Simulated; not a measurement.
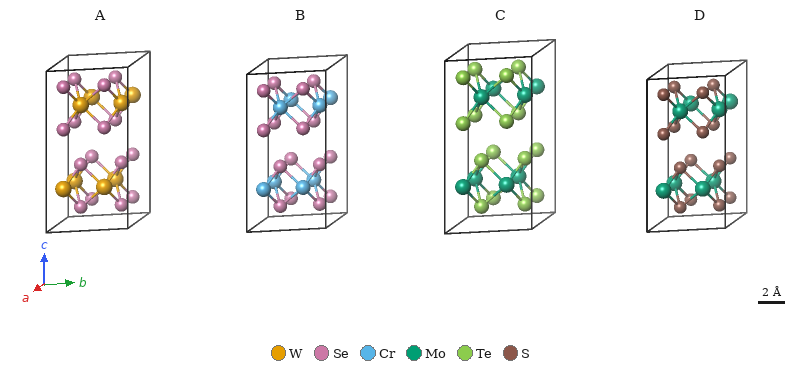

One structure type (space group P-3m1 for the parent) with different elements on its sites, each relaxed in cell and atoms to zero pressure (within 0.1 GPa). Style: ball-and-stick. Shown: the cell of the calculation, repeated to show the pattern, slightly off an axis.

Level of theory: DFT PBE+D3(BJ), scalar-relativistic, plane waves, PAW. (plane-wave cutoff 420 eV; occupations gaussian; smearing width 0.02 eV; no spin polarisation) The k-mesh is chosen for each cell (9×9×2, 15×15×4, 12×12×4).

Give the formulas, and rank the crystals by volume per atom, smallest first.

Answer. D = MoS2 (17.3 Å³), B = CrSe2 (18.2 Å³), A = WSe2 (19.8 Å³), C = Te2Mo (24.1 Å³).

Which have a band gap?

Answer. WSe2: 0.87 eV; CrSe2: 0.57 eV; Te2Mo: 0.59 eV; MoS2: 0.77 eV.

Time and hardware: 4 of the runs behind this (PBE+D3(BJ) cell relaxation; inputs of 6 atoms) took 10 s to 2.1 min of wall time each, on one thread of AMD EPYC 9R45 (Zen 5) or Intel Xeon 6975P-C (Granite Rapids). The hosts were shared, and the program was a development build.
